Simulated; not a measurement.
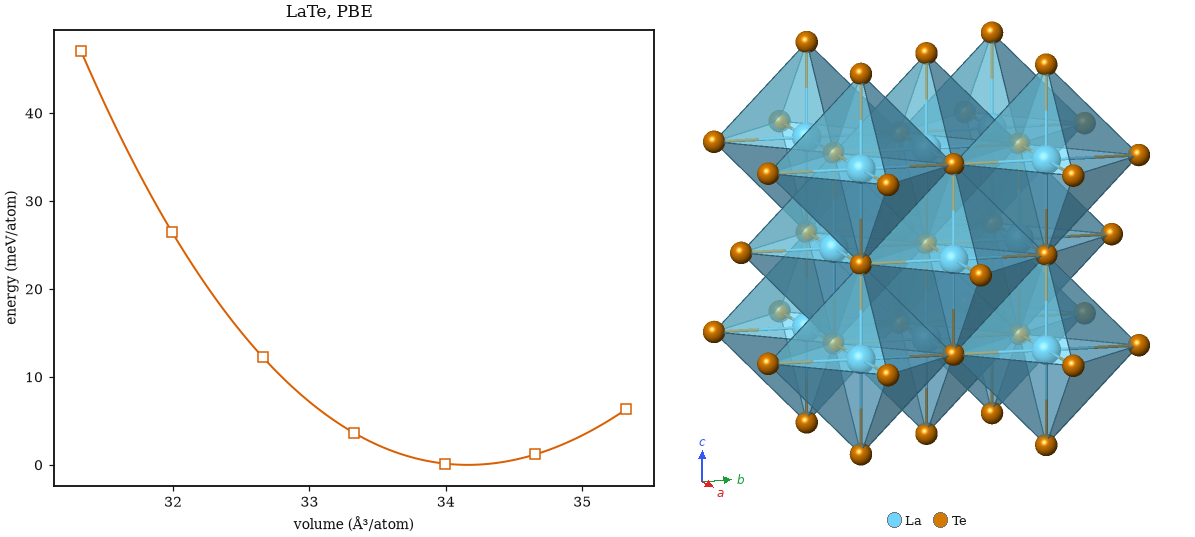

The plot gives the computed energy against volume for LaTe, space group Fm-3m (No. 225). The conventional cell is drawn beside the plot.

The given structure:
```
CELL_PARAMETERS angstrom
0.00000 3.21800 3.21800
3.21800 0.00000 3.21800
3.21800 3.21800 0.00000
ATOMIC_POSITIONS crystal
La 0.00000 0.00000 0.00000
Te 0.50000 0.50000 0.50000
```

How it was computed, with an electronic-structure code: all-electron LAPW DFT, no spin polarisation; energies at scaled volumes of the given cell, shape and fractions fixed, counted from the fit's minimum, third-order Birch-Murnaghan fit. Level: PBE.

k mesh 7×7×7; occupations Fermi–Dirac; smearing width 0.05 eV; potentials all electron LAPW, scalar relativistic; program settings basis error eV/atom 0.0005.

This calculation gives: equilibrium volume 34.16 Å³/atom and bulk modulus 54.6 GPa.

Now La is replaced by Bi on all its sites, which gives BiTe in the same structure. What happens?

The equilibrium volume rises from 34.16 to 34.51 Å³/atom (+1.0 %) and the bulk modulus falls from 54.6 to 46.5 GPa (−15 %).

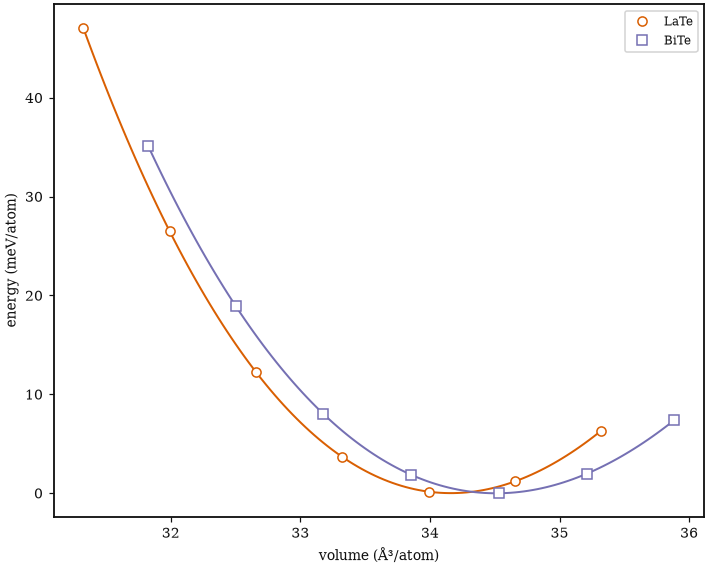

The two results together.

For BiTe, limits of the calculation: spin-orbit coupling left out, heavy elements.

V0 and the bulk modulus come from third-order Birch–Murnaghan fits.

Time and hardware: of two timed runs behind this (PBE equation of state; inputs of 2 atoms), the shorter took 41 s of wall time and the longer 96 s, on 1 to 2 threads of Intel Xeon Platinum 8175M (Skylake/Cascade Lake) or Intel Xeon Platinum 8259CL (Skylake/Cascade Lake). The hosts were shared, and the program was a development build.
